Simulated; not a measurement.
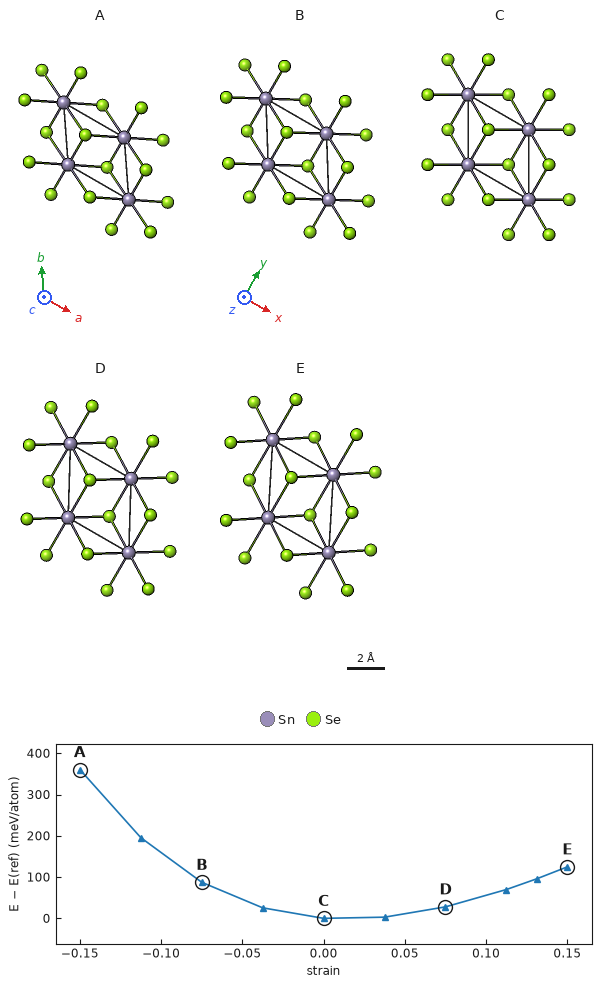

Energy scan for solid SnSe$_{2}$ (P-3m1), in which the cell is strained along y alone, with the atoms kept at their fractional coordinates. x, y and z are the Cartesian axes of the input. The lettered frames are marked on the plot. A ball-and-stick model of the cell of the calculation, seen along the c axis.

The calculation used DFT PBEsol, scalar-relativistic, plane waves, PAW. (plane-wave cutoff 420 eV; k-point mesh 12 × 12 × 6; occupations gaussian; smearing width 0.05 eV; no spin polarisation). Energies (free energies at the smearing named) are counted from the cell as listed in its source, which wasn't relaxed.

**Read off the main features of the energy profile.**

The lowest computed point lies at the strain 0.00 (0 meV/atom). At the ends of the scan the energy is 361 meV/atom (−0.15) and 125 meV/atom (0.15). The unrelaxed reference is under a pressure of 2.2 GPa, which tilts the curve. The distortion takes the space group from P-3m1 to C2/m. At the strain −0.15 the cell of the drawing goes b 3.811 → 3.391 Å, γ 120.0° → 124.2°. The band gap on the mesh, 0.63 eV in the reference, closes at −0.15, −0.1125, 0.15.

Limits of the set-up: without a dispersion correction the spacing of layers or molecules that only dispersion holds together is unreliable.

Cost: 10 of the runs behind this (PBEsol single point; inputs of 3 atoms) took 18 to 82 s of wall time each (median 53 s), on one thread of Intel Xeon Platinum 8259CL (Skylake/Cascade Lake) or Intel Xeon at 2.5 GHz (Skylake/Cascade Lake). Launch command: `dft run input.yaml --threads 1 --pin off --max-ram 2560MiB --backend cpu --events-out ev --progress --plain --runs-dir out`. The hosts were shared, and the program was a development build.
